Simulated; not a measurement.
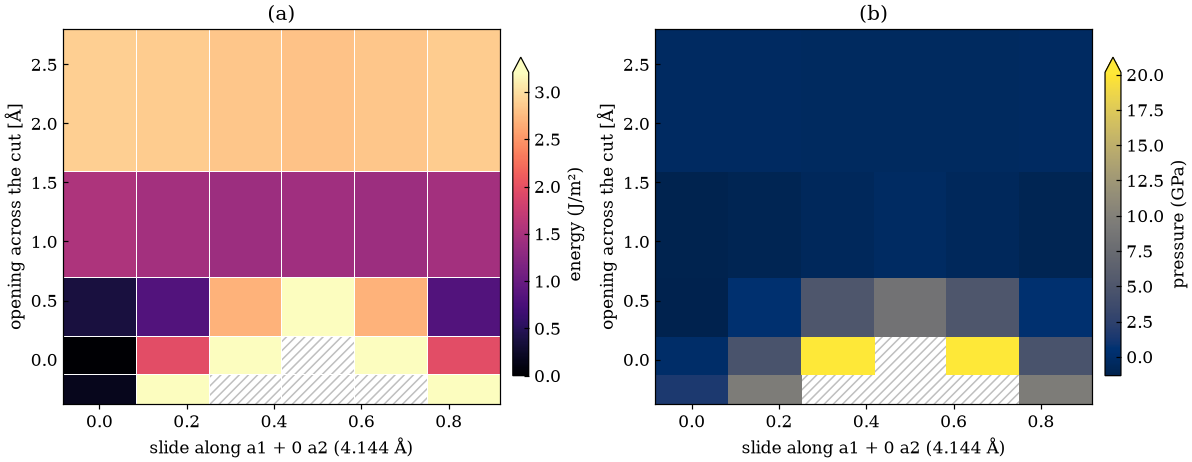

InGaAs2 (P-4m2, No. 115; 8 atoms in the cell). Rigid slide and opening across a plane, one cut a cell; the plane is (0 0 1) of the conventional cell, and the faces at the cut hold Ga and As. First axis: slide along a1 + 0 a2 (4.144 Å). Second axis: opening across the cut. Nothing is relaxed (rigid halves). The grid has 6 × 5 points; 17 points were computed and 9 follow by symmetry. At 4 points there is no value (left out of the scan, as a rule where atoms come close). Points are written as (first, second). Energies: J/m², counted from the lowest grid point. Method: DFT PBEsol, scalar-relativistic, plane waves, PAW. Settings: cutoff 420 eV, k-mesh 9×9×4 in the order of the run's cell vectors, gaussian smearing 0.15 eV, no spin polarisation.

Panel (a) is the energy; panel (b) is the computed pressure, in GPa.

The picture shows one coloured cell a grid point, one colour for all values above the top of the scale, hatched blanks where no value was computed.

> How does the pressure vary over the map, and what is it at the lowest grid point?

Leaving out the highest fifth of the energies, it runs from −1.3 GPa at (0.000, 0.40 Å) to 5.0 GPa at (0.333, 0.40 Å). At the lowest grid point, (0.000, 0.00 Å), it is 0.0 GPa.

```csv
"second ↓, first →",0/6,1/6,2/6,3/6,4/6,5/6
2.20,−0.3,−0.4,−0.4,−0.5,−0.4,−0.4
1.00,−1.2,−1.0,−0.6,−0.3,−0.6,−1.0
0.40,−1.3,0.3,5.0,8.4,5.0,0.3
0.00,0.0,4.5,20.2,–,20.2,4.5
−0.25,1.4,9.4,–,–,–,9.4
```

PAW datasets: the set soft_1.

The run behind this (8 atoms in its input) took 42 min (wall time) on 2 threads of Arm Neoverse N1. Command: `dft run input.yaml --threads 2 --pin off --max-ram 4096MiB --backend cpu --events-out ev --progress --plain --runs-dir out`. The host was shared, so the time is rough. The program was a development build.
